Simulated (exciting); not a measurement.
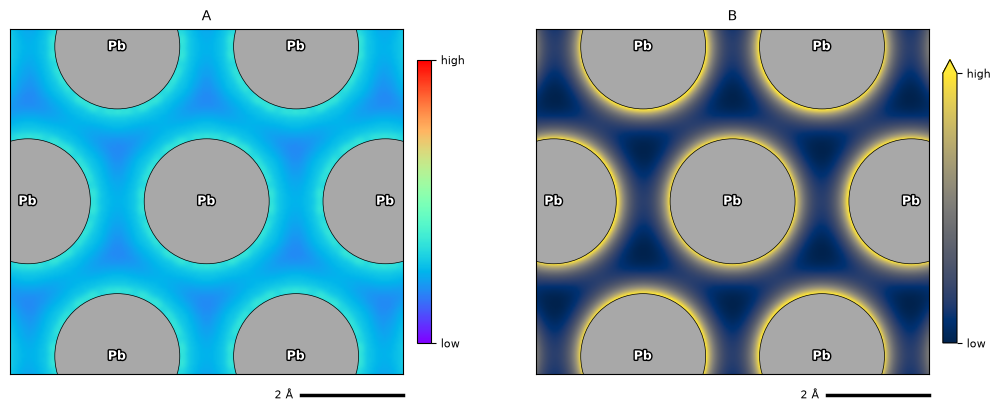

Pb: 2 fields on the (111) plane of the conventional cell, with unlabelled colour scales. Grey discs cover the atomic cores.

Space group Fm-3m.

Theory: Kohn-Sham DFT of a periodic cell, PBE, all-electron LAPW+lo, shipped species files (exciting).

**Match the panels to the quantities (electron density and electron localisation function).**

Panel A: electron localisation function. Panel B: electron density. From the grid: Pb–Pb (3.50 Å): the density is about 0.12 e/Å³ at the midpoint; the ELF is about 0.25 at the midpoint: no shared electron pair shows on this line.

Run time: the PBE single point behind this needed 35 s of wall time on one thread of Arm Neoverse V2. Command: `OMP_NUM_THREADS=1 exciting_smp`. The host was shared with other jobs.
